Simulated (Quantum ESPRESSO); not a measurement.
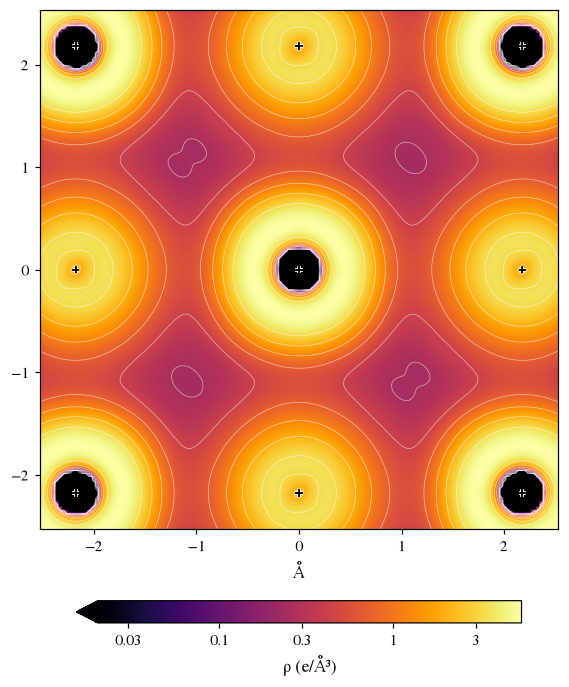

The valence electron density on a plane through atoms (crosses mark nuclei in the plane).

Theory: Quantum ESPRESSO, Kohn-Sham DFT of a periodic cell, PBE, SSSP 1.3 efficiency PBE.

Candidates:
A. Ge, a = 4.09 Å, b = 4.09 Å, c = 3.33 Å, α = 90.00°, β = 90.00°, γ = 120.00°. Space group P-3m1; a generated structure, not necessarily the stable one.
B. SiO2, a = 5.68 Å, b = 5.68 Å, c = 11.32 Å, α = 90.00°, β = 90.00°, γ = 90.00°. Space group I4₁22; a cell that goes back to a database of computed crystals (as listed there, or changed since), not necessarily the ambient phase.
C. TaN, a = 4.36 Å, b = 4.36 Å, c = 4.36 Å, α = 90.00°, β = 90.00°, γ = 90.00°. Space group Fm-3m; computed pressure about 14 GPa in this cell.

Question: Which system is this?

Answer: Candidate C: TaN on the (100) plane of the conventional cell, which holds Ta and N. Ta–N (2.18 Å): ρ at the midpoint is about 0.56 e/Å³. Ta–Ta (3.08 Å): the density is about 0.24 e/Å³ at the midpoint.

Timing: 3 timed runs behind this (PBE single point; inputs of 2 to 12 atoms) took 22 s to 4 min of wall time each, on 1 to 2 threads or MPI ranks of Arm Neoverse V1. The hosts were shared, so the times are rough. The version of Quantum ESPRESSO was 7.5.
